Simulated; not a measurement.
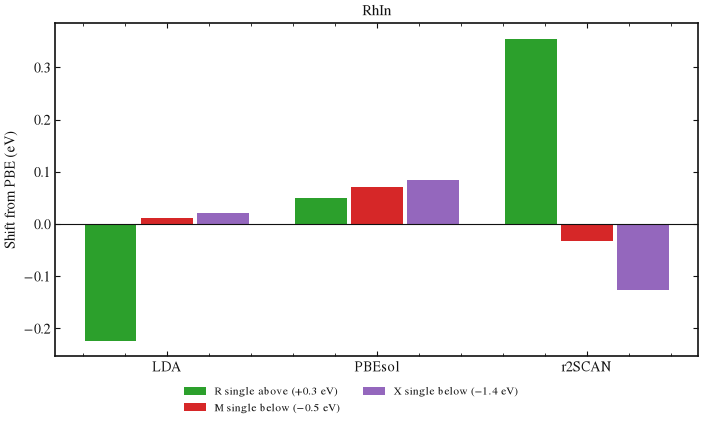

Levels near the Fermi level of CsCl-type RhIn, space group Pm-3m (No. 221), 2 atoms in the cell (cubic a = 3.196 Å), a metal, by four methods on one cell, as shifts from PBE. Each level is counted from the Fermi level of its run and named by k point, degeneracy (spin aside) and side; the legend gives its PBE energy. The cell is at 6 GPa in PBE.

### Which method departs most from PBE, and how?

r2SCAN: it moves R single above by +0.36 eV, M single below by −0.03 eV and X single below by −0.13 eV.

| method | R single above (eV) | M single below (eV) | X single below (eV) |
| --- | --- | --- | --- |
| LDA | 0.06 | −0.53 | −1.34 |
| PBE | 0.29 | −0.54 | −1.37 |
| PBEsol | 0.34 | −0.47 | −1.28 |
| r2SCAN | 0.64 | −0.57 | −1.49 |

Settings. LDA: all-electron LAPW, 8×8×8 k mesh, Fermi-Dirac smearing of 0.05 eV. PBE: all-electron LAPW, 8×8×8 k mesh, Fermi-Dirac smearing of 0.05 eV. PBEsol: all-electron LAPW, 6×6×6 k mesh, Fermi-Dirac smearing of 0.05 eV. r2SCAN: all-electron LAPW, 8×8×8 k mesh, Fermi-Dirac smearing of 0.05 eV. No run carries moments or holds spin-orbit coupling.

Spin-orbit coupling is left out, which matters for In. PBEsol: the k mesh is thin for a metal, so its Fermi level is uncertain. The meshes or smearings differ, which moves the Fermi levels.

Wall-clock times with 2 atoms in the input: LDA single point, 10 s; r2SCAN single point, 15 s; PBE band structure, 22 s; PBEsol band structure, 23 s. They ran on one thread of Intel Xeon at 2.5 GHz (Skylake/Cascade Lake) or Intel Xeon at 2.7 GHz. This isn't a like-for-like benchmark. The hosts were shared, so the times are rough. The program was a development build.
